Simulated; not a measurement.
System: InSb, space group F-43m (No. 216).

Starting cell:
```
CELL_PARAMETERS angstrom
0.00000 3.25993 3.25993
3.25993 0.00000 3.25993
3.25993 3.25993 0.00000
ATOMIC_POSITIONS crystal
In 0.00000 0.00000 0.00000
Sb 0.75000 0.75000 0.75000
```

Computed with an electronic-structure code: deformation of a crystal at fixed volume, lengths along the axis scaled against those across it, fractional coordinates fixed, by plane-wave density functional theory with PAW datasets, free energies less that of the undisturbed cell, pressure positive in compression; scalar-relativistic. Level: PBEsol, no spin polarisation.

- wave cutoff: 420 eV
- k mesh: 18×18×18
- occupations: Gaussian
- smearing width: 0.15 eV
- k shift: (0, 0, 0) (mesh steps)
- start: relaxed
- path: tetragonal
- axis direction: (0, 0, 1) (Cartesian unit vector)

What does the calculation give for the energy change and pressure against relative axial ratio? The relative axial ratio takes the values 0.707, 0.850, 1.000, 1.200, 1.414.

The energy change is 141 meV/atom at relative axial ratio 0.707 and 280 meV/atom at 1.414; the lowest computed point is at relative axial ratio 1.000 (0 meV/atom). The pressure goes from −1.828 GPa at relative axial ratio 0.707 to −0.749 GPa at 1.414, not monotonically, with a high of −0.021 GPa at 1.000.

```
axial ratio relative to the start  energy change (meV/atom)  pressure (GPa)
                            0.707                       141          -1.828
                            0.850                        42          -0.386
                            1.000                         0          -0.021
                            1.200                        80          -0.290
                            1.414                       280          -0.749
```

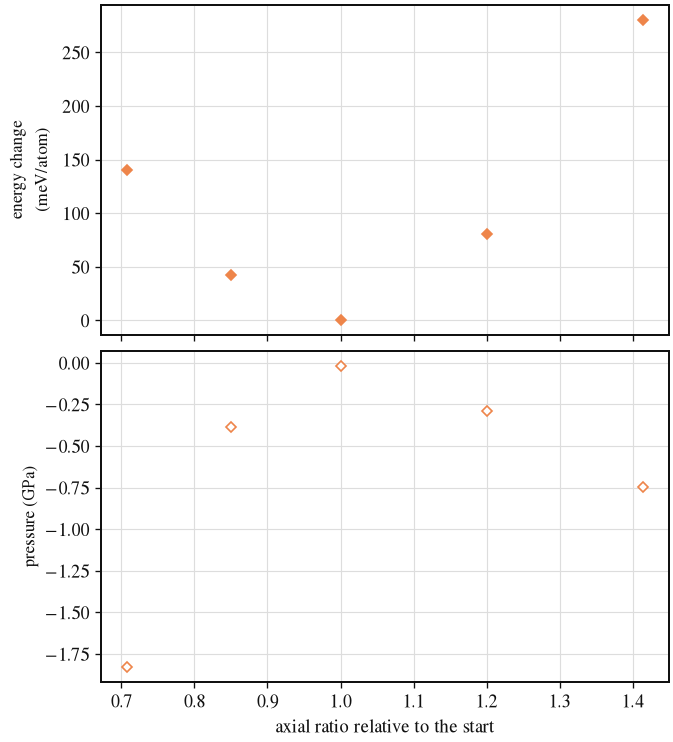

Time and hardware: 5 of the runs behind this (PBEsol single point; inputs of 2 atoms) took 37 s to 1.9 min of wall time each (median 1.8 min), on one thread of Intel Xeon at 2.5 GHz (Skylake/Cascade Lake). Launch command: `dft run input.yaml --threads 1 --pin off --max-ram 2560MiB --backend cpu --events-out ev --progress --plain --runs-dir out`. The hosts were shared, so the times are rough. The program was a development build.
